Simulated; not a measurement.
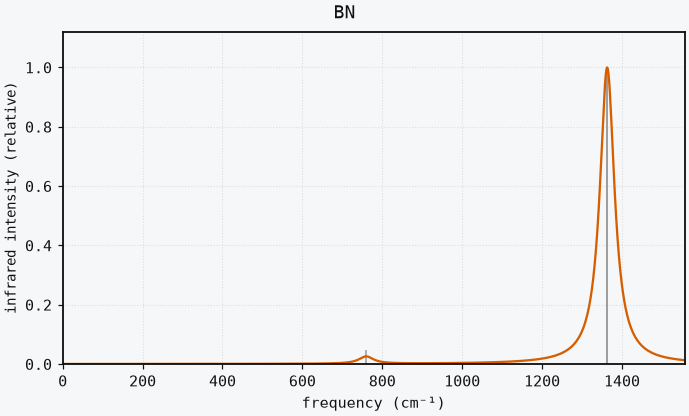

**Figure.** Infrared spectrum of the zone-centre phonons for BN, space group Fmm2 (No. 42). Lines are broadened by Lorentzians of 44 cm⁻¹ full width; the spectrum is scaled to its strongest line. These are zero-field (TO) frequencies; inactive modes don't show.

The strongest infrared line is at 1363.0 cm⁻¹, followed by 1362.8 (100 % of it).

Computed with an electronic-structure code: infrared-active and silent optical phonons at the zone centre of an insulator with atoms at rest in the given cell, intensity summed over the level, zero macroscopic field, imaginary frequencies are negative; PAW. Level: PBEsol, no spin polarisation.

wave cutoff 420 eV; k mesh 12×12×12; occupations fixed; pressure 0 GPa.

Structure:
```xyz
2
Lattice="0.0000 3.5696 2.1678 1.2524 0.0000 2.1678 1.2524 3.5696 0.0000" Properties=species:S:1:pos:R:3 pbc="T T T"
B     1.2524    3.5696    0.0003
N     1.2524    3.5696    2.8903
```

Input of the run:
```
crystal:
  lattice:
    - [0.0, 3.5696232217, 2.1677973122]
    - [1.2524391564, 0.0, 2.1677973122]
    - [1.2524391564, 3.5696232217, 0.0]
  atoms:
    - { symbol: B, position: [6.55587e-05, 6.55587e-05, 0.9999344413] }
    - { symbol: "N", position: [0.6666344313, 0.6666344313, 0.3333655687] }
basis:
  ecutwfc: 420
kpoints:
  mp_grid: { grid: [12, 12, 12] }
hamiltonian:
  xc: pbesol
scf:
  occupations: { method: fixed }
output:
  eigenvalues: true
phonons:
  method: dfpt
  dielectric: true
  rigid_motions: translations
  eigenvectors: true
```

Command:
```bash
dft run input.yaml --threads 1 --pin off --max-ram 3072MiB --backend cpu --events-out ev --progress --plain --runs-dir out
```

Time and hardware: the PBEsol phonon run behind this took 2.1 min of wall time on one thread of Intel Xeon Platinum 8259CL (Skylake/Cascade Lake), with a peak memory of 0.79 GiB. The host was shared, so the time is rough. The program was a development build.
